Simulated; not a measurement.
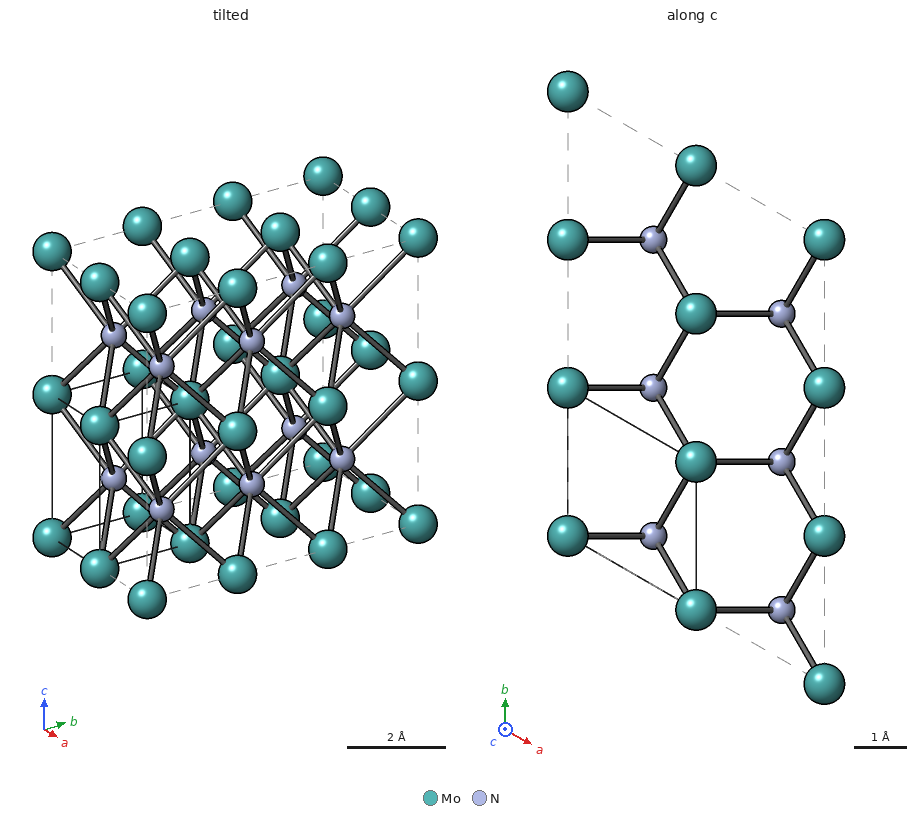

Ball-and-stick representation of a periodic structure, projected slightly off an axis and along the c axis. Shown are 2×3×2 repeats of the conventional unit cell, one of them outlined in solid lines.

MoN, space group P-6m2 (No. 187), a = 2.87 Å, b = 2.87 Å, c = 3.02 Å, α = 90.00°, β = 90.00°, γ = 120.00°.

The numbers come from an electronic-structure code, DFT PBE, scalar-relativistic, plane waves, PAW, using cutoff 420 eV, k-points on a 24×24×22 grid, Gaussian smearing of 0.15 eV, no spin polarisation.

**Does it come out as a metal, or with a gap?**

No gap: in this calculation bands cross the Fermi level.

**What is the computed pressure?**

The computed pressure is -19.1 GPa (stretched: it would shrink). The stress isn't hydrostatic: its largest component is 36.1 GPa in size.

Provenance: a structure listed in the Materials Project. The cell was then strained or its atoms displaced on purpose. It was the input of a calculation with the program.

At this level of theory the cell isn't at rest (stretched, at -19 GPa), so its distances can differ from those at equilibrium, the more so the softer the solid.

Timing: the PBE single point behind this (2 atoms in its input) took 21 s of wall time on one thread of Arm Neoverse V1, with a peak memory of 0.52 GiB. The command was `dft run input.yaml --threads 1 --pin off --max-ram 2560MiB --backend cpu --events-out ev --progress --plain --runs-dir out`. The host was shared with other jobs. The program was a development build.
